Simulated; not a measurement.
```cif
data_structure
_symmetry_space_group_name_H-M 'P 1'
_symmetry_Int_Tables_number 1
_cell_length_a 2.4652
_cell_length_b 2.4652
_cell_length_c 39.4883
_cell_angle_alpha 90.000
_cell_angle_beta 90.000
_cell_angle_gamma 120.000
_cell_volume 207.82
loop_
_atom_site_label
_atom_site_type_symbol
_atom_site_fract_x
_atom_site_fract_y
_atom_site_fract_z
_atom_site_occupancy
C1 C 0.00000 0.00000 0.41412 1
C2 C 0.66667 0.33333 0.41411 1
C3 C 0.00000 0.00000 0.50000 1
C4 C 0.33333 0.66667 0.50000 1
C5 C 0.00000 0.00000 0.58588 1
C6 C 0.66667 0.33333 0.58589 1
```

These are results of DFT PBE+D3(BJ), scalar-relativistic, plane waves, PAW, not measurements.

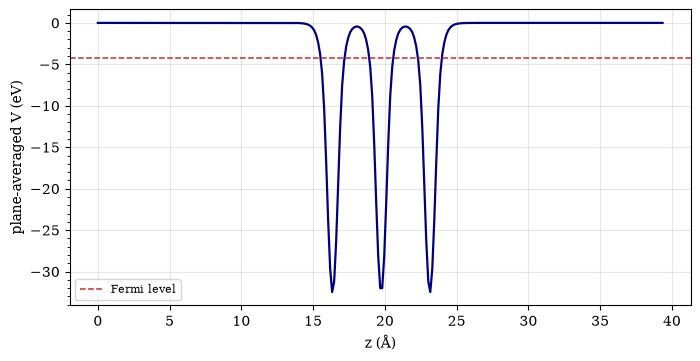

C (slab). Plane average of the electrostatic potential (local pseudopotential plus Hartree) felt by an electron across the slab.

In a PAW calculation such maps are meaningful between the atoms, not at the nuclei.

### How far above the Fermi level of the calculation is the vacuum level?

4.3 eV.

### How thick is the slab, and how wide the vacuum?

The outermost nuclei are 6.8 Å apart, in 3 atomic planes; the rest of the cell's height, 32.7 Å, is vacuum.

The run behind this (6 atoms in its input) took 13 s of wall time on one thread of Intel Xeon 6975P-C (Granite Rapids), with a peak memory of 0.46 GiB. The command was `dft run input.yaml --threads 1 --pin off --max-ram 2560MiB --backend cpu --events-out ev --progress --plain --runs-dir out`. The host was shared, so the time is rough. The program was a development build.
